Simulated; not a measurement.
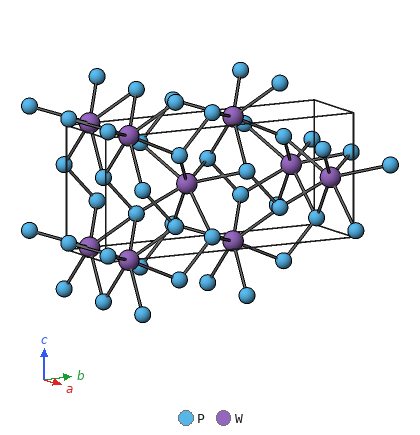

P2W, space group Cmc2_1 (No. 36), a = 3.137 Å, b = 11.072 Å, c = 4.931 Å, α = 90.00°, β = 90.00°, γ = 90.00°

| site | Wyckoff | x | y | z |
| --- | --- | --- | --- | --- |
| P1 | 4a | 0.5000 | 0.9300 | 0.1176 |
| P2 | 4a | 0.5000 | 0.7972 | 0.7993 |
| W | 4a | 0.5000 | 0.5931 | 0.0001 |

Origin: coordinates from a relaxation with the program, DFT, LDA, plane waves, PAW.

How is the cell volume shared among the sites in a plain Voronoi partition?

| site | faces above 1 % of the sphere | volume (Å³) | solid angle by neighbour (%) |
| --- | --- | --- | --- |
| P1 | 12 | 14.09 | W 52 P 48 |
| P2 | 13 | 15.33 | P 61 W 39 |
| W | 11 | 13.39 | P 92 W 8 |

Weighted by multiplicity the volumes add up to the cell volume, 171.2 Å³.

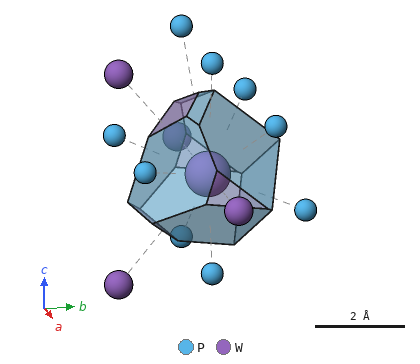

The computed Voronoi cell of W, with the neighbours that bound it.

The LDA relaxation behind this (6 atoms in its input) took 38 s of wall time on 2 threads of AMD EPYC 7R13 (Zen 3), with a peak memory of 0.6 GiB. The host was shared, so the time is rough. The program was a development build.
